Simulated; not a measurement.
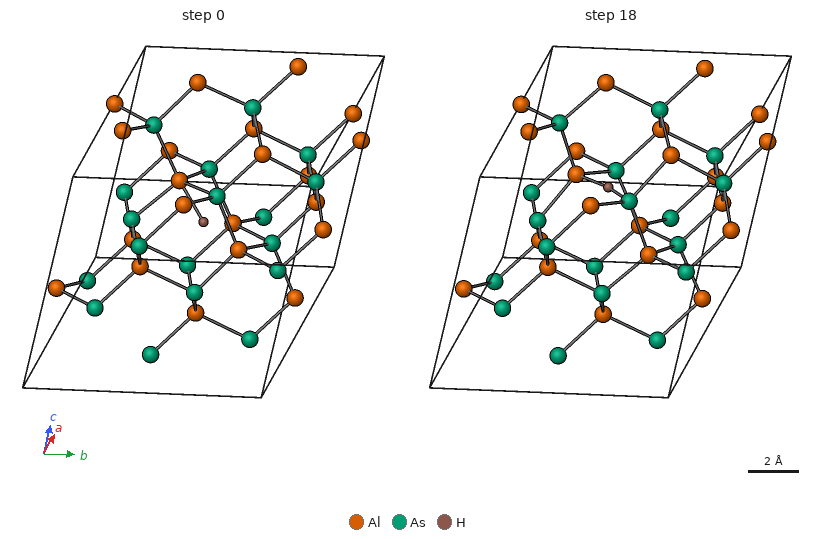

The structure of a defect cell of composition Al$_{18}$As$_{18}$H (cell charge +1) before (left) and after (right) a relaxation, at one scale.

Style: ball-and-stick. Shown: the cell of the calculation, reduced to other axes (origin shifted), from a free direction. Lengths and directions refer to the drawn axes.

Case: H interstitial, charge +1, atoms relaxed at the host's cell.

All numbers below come from DFT PBE, scalar-relativistic, plane waves, PAW. (plane-wave cutoff 420 eV; k-point mesh 2 × 2 × 2; occupations gaussian; smearing width 0.01 eV; mesh shifted by (0.5, 0.5, 0.5); no spin polarisation; atoms relaxed in a fixed cell; force threshold 0.025 eV/Å; at most 45 steps)

Describe what moved and what it gained.

Answer. Over 15 accepted moves (18 points after the start) the energy falls by 1.373 eV per cell of the calculation. The largest force component goes from 0.68 to 0.0093 eV/Å. The line search rejected the trial steps at points 12, 14 of the run, counted from 0. 1 step only repeated the SCF at the same geometry. The H atom moves most: 1.66 Å along [2 −1 1]. By element the largest moves are H 1.66 Å, Al 0.61 Å, As 0.34 Å. The lattice vectors keep their values. Some distances before and after: Al–As 2.466 → 3.385 Å, As–H 2.221 → 1.556 Å, Al–As 2.546 → 2.420 Å, Al–As 2.520 → 2.426 Å. New near contacts form, among them: As–H (2.22 → 1.56 Å). Near contacts open, among them: Al–As (2.47 → 3.39 Å). Bond angles that change, for instance: As–Al–H 165.2° → 98.3°, As–Al–H 81.0° → 103.2°, Al–As–Al 112.2° → 96.6°.

Limits of the set-up: the cell is charged, on a uniform background, and energies carry no finite-size correction.

The PBE relaxation behind this (37 atoms in its input) needed 8.6 min of wall time on 4 threads of Arm Neoverse V2, with a peak memory of 3.1 GiB. The command was `dft run input.yaml --threads 4 --pin off --max-ram 10240MiB --backend cpu --events-out ev --progress --plain --runs-dir out`. The machine was shared, and the program was a development build.
